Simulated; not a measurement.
**Run report: Al3Ni2, single-point calculation**

The run: single-point calculation of Al3Ni2 (5 atoms in the cell). Method and program: DFT r2SCAN, scalar-relativistic, plane waves, PAW, no spin polarisation.

The structure derives from a Materials Project entry. It belongs to a series of runs on one base structure; here: strain +0.050 along x and y, +0.050 along z, atoms carried along. Figures and captions count atoms from 1; the log counts them from 0 in places.

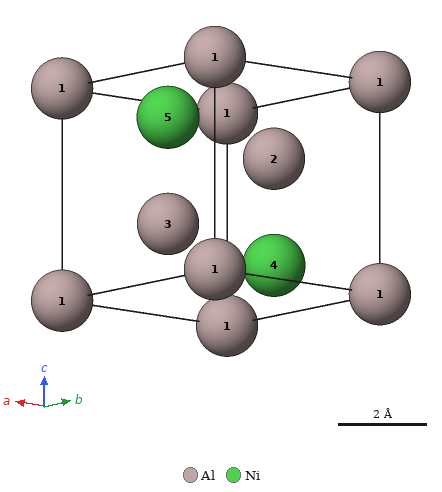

*The structure as given in the input (spheres-only view of the cell of the calculation, seen at an oblique angle; atoms are numbered from 1 in the order of the input). An atom can appear more than once, as a periodic image.*

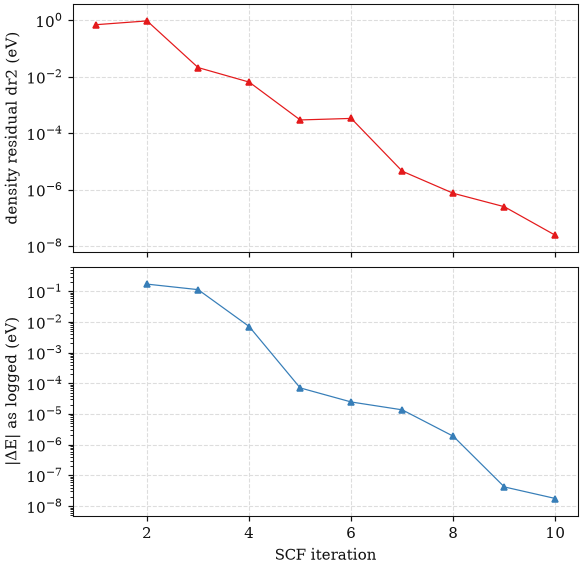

*Convergence of the self-consistent field: density residual dr2 and size of the energy change against the SCF iteration.*

The residual falls almost steadily, with no more than small rises.

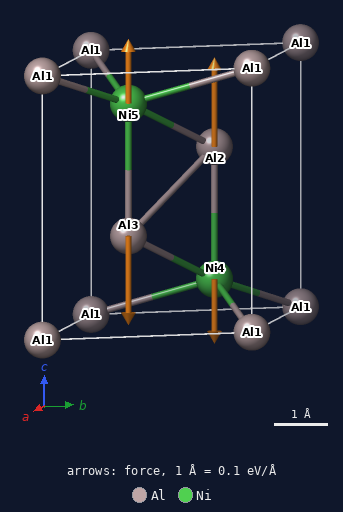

*Forces on the atoms as orange arrows (ball-and-stick view of the cell of the calculation, seen slightly off an axis; atoms are numbered from 1 in the order of the input).*

The largest act on Al2, Al3 (0.17 eV/Å); Ni4, Ni5 (0.13 eV/Å). The geometry is not a stationary point of this energy.

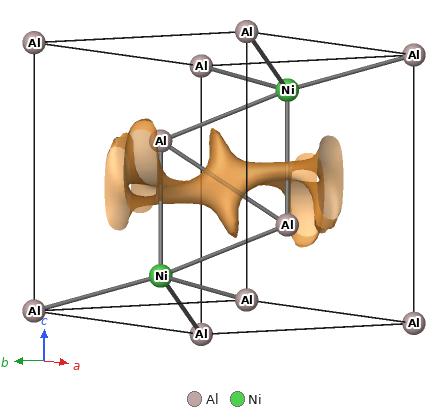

*Isosurface of the electron localisation function at 0.65 (orange), seen at an oblique angle. Only the valence region is drawn (cores and ρ < 0.01 e/Å³ removed). Sticks mark near contacts. The outline is the cell set on symmetry axes.*

Profiles from the grid: Al–Ni (2.54 Å): the ELF is about 0.40 at the midpoint, as expected for nearly free electrons, as in a simple metal. Ni–Ni (2.85 Å): the ELF is about 0.30 at the midpoint (no shared electron pair). The plotted fields are those of the smooth pseudo-waves, so they aren't physical inside the PAW spheres.

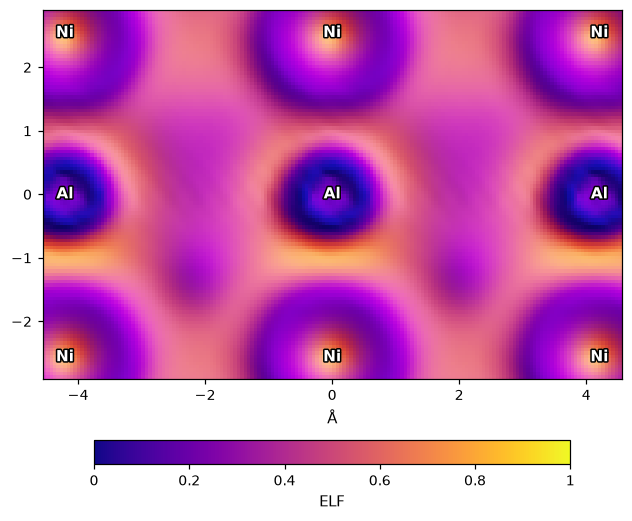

*ELF on the (010) plane of the conventional cell.*

The section cuts through Al and Ni sites. Al–Ni (2.54 Å): the ELF is about 0.40 at the midpoint (metallic bonding. The strong features right at Ni lie inside the PAW spheres (semicore, d or f shells) and say nothing about bonding.

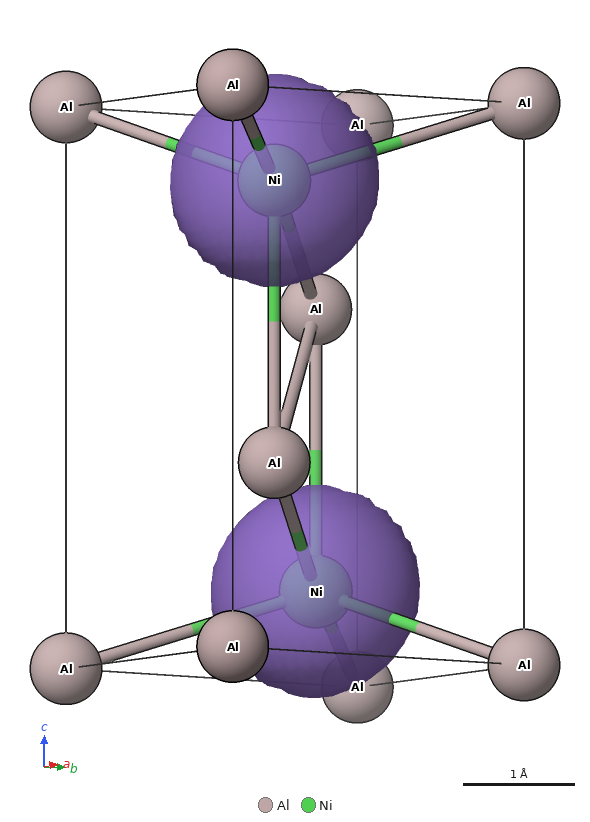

*Isosurface of the valence electron density at 0.5 e/Å³ (purple), seen at an oblique angle. Sticks mark near contacts. The outline is the cell set on symmetry axes.*

At this value the density breaks into separate islands; it holds about 70 % of the electrons treated as valence (semicore included). It is pinched off along the Al–Ni (2.54 Å), Ni–Ni (2.85 Å), Al–Al (2.86 Å) and Al–Ni (2.65 Å) contacts. On the grid the lowest density along these lines, outside the cores, is 0.23 e/Å³ (Al–Ni, 2.54 Å), 0.22 e/Å³ (Ni–Ni, 2.85 Å), 0.2 e/Å³ (Al–Al, 2.86 Å) and 0.22 e/Å³ (Al–Ni, 2.65 Å).

The input that produced these results follows, with the program's output.

**Input**
```yaml
crystal:
  lattice:
    - [4.2070574305, 0.0, 0.0]
    - [-2.1035287153, 3.6434186099, 0.0]
    - [0.0, 0.0, 5.1046033833]
  atoms:
    - { symbol: Al, position: [0.0, 0.0, 0.0] }
    - { symbol: Al, position: [0.3333333333, 0.6666666667, 0.6484376367] }
    - { symbol: Al, position: [0.6666666667, 0.3333333333, 0.3515623633] }
    - { symbol: Ni, position: [0.3333333333, 0.6666666667, 0.1462123372] }
    - { symbol: Ni, position: [0.6666666667, 0.3333333333, 0.8537876628] }
basis:
  ecutwfc: 500
kpoints:
  mp_grid: { grid: [12, 12, 10] }
hamiltonian:
  xc: r2scan
scf:
  occupations: { method: gaussian, width: 0.15 }
output:
  forces: true
  stress: true
  eigenvalues: true
  write_density: true
  write_potential: true
  elf: true
  volumetric_format: npy
```

Run as:
```bash
dft run input.yaml --threads 2 --pin off --max-ram 5120MiB --backend cpu --events-out ev --progress --plain --runs-dir out
```

**The program's output**
```
Engine: dft, x86_64-unknown-linux-gnu
Pseudopotentials: kind: paw
Pseudopotential: Al, paw, valence charge 3, recommended cutoff 500 eV (meta_gga), Al.paw
Pseudopotential: Ni, paw, valence charge 18, recommended cutoff 500 eV (meta_gga), Ni.paw
Functional definition: r2SCAN
  parameter k0 = 0.174
  parameter k1 = 0.065
  parameter a1 = 4.9479
  exchange = r2scan_x(k0 = k0, k1 = k1, a1 = a1)
  correlation = r2scan_c
Crystal: 5 atoms, lattice volume = 78.244 Å³
Basis set: ecut = 500 eV, 1993 PW (Γ), exchange–correlation on 128×128×160 points (64 copies of the dense FFT grid, shifted against one another)
Bands: 28, of which v1, the nominal top of the filled ones, is band 23 counted from 1 (22 counted from 0)
Symmetry: 12 space group operations
Space group: P-3m1 (ITA 164), of the structure as read, at distance tolerance 4.3e-5 Å
k-points: 162 of 1440
Non-local potential: Al, projectors of the file, l = 0: 2, l = 1: 2, l = 2: 1
Non-local potential: Ni, projectors of the file, l = 0: 3, l = 1: 2, l = 2: 3, l = 3: 1
PAW form: soft (Blöchl's): semilocal exchange-correlation on the pseudo side does not see the compensation charge
PAW frozen core: Al, regenerated for the run's functional (the file was generated under x = pbe(κ = 0.804, μ = 0.2195149727645171), c = pbe(β = 0.06672455060314922))
PAW frozen core: Ni, regenerated for the run's functional (the file was generated under x = pbe(κ = 0.804, μ = 0.2195149727645171), c = pbe(β = 0.06672455060314922))
PAW one-centre angular grid: Al, 302 points (default); XC on 160 Gauss nodes
PAW one-centre angular grid: Ni, 590 points (default); XC on 160 Gauss nodes
Initial density: superposition of atomic densities (neutral atoms: chi_scale 0, normalization atom), corrected by the library's trained network
Initial wavefunctions: pseudopotential atomic-orbital guess
Functional: x = r2scan, c = r2scan; τ floored in thin density (d = 2e-4 eV/Å³)
SCF iter   1: F=—  HF=-13314.381236 eV  |F-HF|=—  |Δ(HF+E_count)|=         —  Δρ=3.20e-2  dr2=6.98e-1  dr2_τ=1.00e-1  ethr=1.77e-3  ⟨swp⟩=5.9  Hψ=20102  notcnv=0
preconditioner: auto → Kerker (q_TF=auto, 2.488 Å⁻¹)  [metal: Δε(μ)=0.037 eV  Ē_g=6.370 eV  σ=0.150 eV  W_gap=0.14  n_scr=22 (ndim 8)  ℏωp=22.6 eV  f_vac=0.001  D(μ)=1.44/eV (n_scr^D=8)]
SCF iter   2: F=—  HF=-13314.551845 eV  |F-HF|=—  |Δ(HF+E_count)|=   1.71e-1  Δρ=4.42e-2  dr2=9.51e-1  dr2_τ=4.48e-3  ethr=1.55e-3  ⟨swp⟩=2.4  Hψ=8609  notcnv=0  defer=164
SCF iter   3: F=—  HF=-13314.438666 eV  |F-HF|=—  |Δ(HF+E_count)|=   1.13e-1  Δρ=7.59e-3  dr2=2.11e-2  dr2_τ=3.89e-4  ethr=1.55e-3  ⟨swp⟩=2.0  Hψ=6421  notcnv=0  defer=164
SCF iter   4: F=—  HF=-13314.431560 eV  |F-HF|=—  |Δ(HF+E_count)|=   7.11e-3  Δρ=3.77e-3  dr2=6.46e-3  dr2_τ=3.93e-5  ethr=4.68e-5  ⟨swp⟩=2.1  Hψ=8552  notcnv=0  defer=164
SCF iter   5: F=—  HF=-13314.431631 eV  |F-HF|=—  |Δ(HF+E_count)|=   7.10e-5  Δρ=6.14e-4  dr2=2.94e-4  dr2_τ=1.96e-5  ethr=1.44e-5  ⟨swp⟩=2.1  Hψ=7492  notcnv=0  defer=164
SCF iter   6: F=—  HF=-13314.431606 eV  |F-HF|=—  |Δ(HF+E_count)|=   2.47e-5  Δρ=8.00e-4  dr2=3.33e-4  dr2_τ=1.73e-6  ethr=6.53e-7  ⟨swp⟩=2.0  Hψ=6484  notcnv=0  defer=164
SCF iter   7: F=—  HF=-13314.431620 eV  |F-HF|=—  |Δ(HF+E_count)|=   1.37e-5  Δρ=6.21e-5  dr2=4.48e-6  dr2_τ=1.50e-8  ethr=6.53e-7  ⟨swp⟩=2.3  Hψ=6846  notcnv=0  defer=164
SCF iter   8: F=—  HF=-13314.431618 eV  |F-HF|=—  |Δ(HF+E_count)|=   1.89e-6  Δρ=2.11e-5  dr2=7.39e-7  dr2_τ=5.21e-9  ethr=9.96e-9  ⟨swp⟩=2.4  Hψ=7218  notcnv=0  defer=164
SCF iter   9: F=—  HF=-13314.431618 eV  |F-HF|=—  |Δ(HF+E_count)|=   4.22e-8  Δρ=1.78e-5  dr2=2.47e-7  dr2_τ=1.77e-9  ethr=1.64e-9  ⟨swp⟩=2.1  Hψ=6574  notcnv=0  defer=164
SCF iter  10: F=-13314.431618 eV  HF=-13314.431618 eV  |F-HF|=1.83e-8  |Δ(HF+E_count)|=   1.77e-8  Δρ=5.63e-6  dr2=2.40e-8  dr2_τ=7.70e-11  ethr=2.22e-10  ⟨swp⟩=11.5  Hψ=31226  notcnv=0
SCF 1 converged in 10 iterations: F = -13314.431618 eV  dr2 = 2.40e-8
  greatest PAW one-centre occupation: 1.001 electrons in one spin orbital (limit 2), on the Ni atom at site 4 (counted from 0), in its partial waves of l = 1
SCF converged after 10 iterations
Free energy (F): -13314.431618 eV
Harris-Foulkes:  -13314.431618 eV  (|F-HF|=1.83e-8)
Internal energy: -13314.415380 eV  (E = F + TS)
E sigma→0 (E₀):  -13314.423499 eV
Entropy (-TS):   -0.016237 eV (-3.247 meV/atom)
Fermi energy:    9.300138 eV
--- Per-component energies (eV) ---
  E_band       = -880.960382
  E_kinetic    = 632.471619
  E_local      = -10605.841601  (includes V_loc(G=0)·N_el)
  E_nonlocal   = 1309.455105
  E_hartree    = 4613.194770
  E_xc         = -265.726826
  E_vxc        = -325.517712  (∫ρ·V_xc dr)
  E_paw        = -4711.502590  (= ΣΔE_a)
  E_vpaw       = -1139.490642  (= ΣTr[D̂ρ^β])
  E_aug_tail   = 0.000464  (compensation charges beyond the density's cutoff)
  E_vtau       = 21.593552  (kinetic-family band-sum trace: ∫τ·v_τ [+ j·A + Jᵃ·Aᵃ] dr)
  E_ewald      = -4285.685860
  E_core_change = -0.780461  (= ΣΔE_core)
  E_smearing   = -0.016237  (= −TS)
  E_closure    = -0.000000  (closes the sum)
  Σ components = -13314.431618   (vs F -13314.431618, Δ=0.00e0)
--- Forces (eV/Å), atoms counted from 1 ---
  atom   1  Al    -0.00000000     0.00000000    -0.00000000
  atom   2  Al    -0.00000000     0.00000000     0.17276695
  atom   3  Al     0.00000000    -0.00000000    -0.17276695
  atom   4  Ni     0.00000000    -0.00000000    -0.12512008
  atom   5  Ni    -0.00000000     0.00000000     0.12512008
  max |Σ_I F_I| component: 3.70e-17 eV/Å
--- Stress (GPa, compression-positive) ---
      -15.266041       0.000000      -0.000000
        0.000000     -15.266041       0.000000
       -0.000000       0.000000     -16.339027
  P = ⅓ Tr σ = -15.6237 GPa (-156.237 kbar)
--- Band table (eV; the first three rows and the last of 162) ---
  k-point 0: bands = ["-97.4246", "-97.4221", "-56.3755", "-56.3671", "-56.3349", "-56.3349", "-56.3228", "-56.3228", "-0.8814", "4.3802", "4.6710", "6.1634", "6.1634", "6.7832", "6.7832", "7.4627", "7.4627", "7.7625", "7.8843", "7.8843", "8.1957", "10.4803", "10.4803", "12.2571", "12.2571", "13.3750", "13.4561", "15.8951"]
  k-point 1: bands = ["-97.4246", "-97.4221", "-56.3755", "-56.3671", "-56.3349", "-56.3349", "-56.3228", "-56.3228", "-0.8229", "3.7054", "5.2160", "6.1548", "6.1548", "6.7744", "6.7744", "7.4804", "7.4804", "7.6682", "7.8874", "7.8874", "8.5363", "10.5454", "10.5454", "12.2851", "12.2851", "13.3162", "13.5371", "15.3435"]
  k-point 2: bands = ["-97.4246", "-97.4221", "-56.3755", "-56.3672", "-56.3349", "-56.3349", "-56.3228", "-56.3228", "-0.6494", "2.8809", "5.6782", "6.1328", "6.1328", "6.7518", "6.7518", "7.5311", "7.5311", "7.5838", "7.8894", "7.8894", "9.3239", "10.7390", "10.7390", "12.3645", "12.3645", "13.2405", "13.6812", "14.5144"]
  k-point 161: bands = ["-97.4233", "-97.4233", "-56.3724", "-56.3724", "-56.3368", "-56.3279", "-56.3279", "-56.3212", "3.6927", "3.8686", "3.8686", "4.3382", "4.3382", "5.3757", "6.9655", "6.9655", "7.1374", "7.6290", "7.7323", "7.7323", "7.8745", "8.1047", "8.1047", "9.2577", "15.0184", "15.7427", "15.7427", "16.9959"]
```

**Key numbers**

```tsv
quantity	value
outcome	converged
space group (tolerance 0.01 Å)	P-3m1 (164)
electrons treated	45
free energy	−13314.4316 eV
Fermi energy	9.300 eV
gap on the k-point mesh	none (metallic)
pressure	−15.62 GPa
largest force (length of the vector)	0.173 eV/Å
hardware	2 threads of AMD EPYC (Zen 3), 189 GiB of memory available, shared host
wall time	63 s (CPU time 2 min)
peak memory	0.78 GiB
```

**Remarks**

The run has no spin polarisation, so a magnetic state may lie lower. The cell is under a tension of 15.6 GPa at this level, so it is not at its volume of zero pressure.
